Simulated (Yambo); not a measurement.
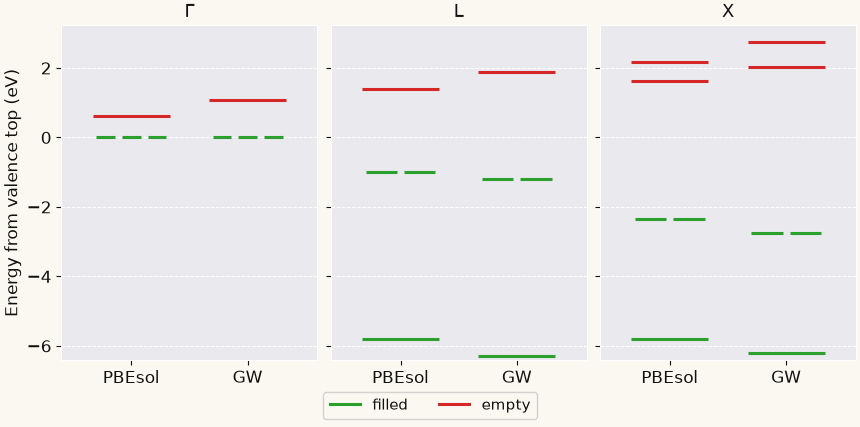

Levels at Γ, L and X in PBEsol and in GW, each set counted from its own valence top. Only the states that were corrected are drawn, so degenerate partners can be missing.

System: zincblende InP, space group F-43m, 2 atoms in the primitive cell; cubic a = 5.861 Å. Starting point: PBEsol, PseudoDojo 0.4.1 SR PBEsol standard, no spin polarisation, no spin-orbit coupling, 4×4×4 k mesh, 952 eV cutoff, fixed occupations (Yambo). Many-body step: GW with frequency dependence of W plasmon pole, bands in the response 109, bands in the self-energy 109, cutoff of the response matrix 6 Ry and cutoff of exchange and Vxc 70 Ry.

Question: By how much does the gap open?

Answer: Over the k points that were corrected, the smallest gap goes from 0.61 eV in PBEsol (direct at Γ) to 1.07 eV in GW (direct at Γ), a change of +0.46 eV (+75 %).

Question: Is the correction a rigid shift of the empty levels?

Answer: Counted from the valence top, the lowest empty level moves by +0.46 eV at Γ, +0.48 eV at L and +0.40 eV at X; over the 8 points that were corrected the shifts run from +0.39 to +0.56 eV: a spread of 0.17 eV on a mean of 0.47 eV, so one scissor shift doesn't describe this level. The top filled level also moves against the valence top, by −0.39 eV at X.

Question: What are the quasiparticle weights at the band edges?

Answer: The quasiparticle weight (renormalisation factor) lies between 0.78 and 0.82 for the top filled and first empty levels.

```
k point  PBEsol direct gap (eV)  GW direct gap (eV)
      Γ                    0.61                1.07
      L                    2.38                3.06
      X                    3.98                4.77
```

The k mesh is coarse (spacing up to 0.46 Å⁻¹), so the values aren't converged. The potentials hold a filled d shell without the s and p states of that shell, which can shift GW gaps by tenths of an eV, either way. Between passes the levels were reset to the linearisation about the Kohn-Sham level, since this version mixes two points of expansion; the levels printed in its table differ. Spin-orbit coupling is left out, which matters for In. Bands, cutoffs and mesh are finite, so these values aren't at the basis limit.

The Yambo run behind this (2 atoms in its input) took 9.4 min of wall time on one thread of Arm Neoverse V2. The host was shared, so the time is rough. The ground-state run before it isn't counted.
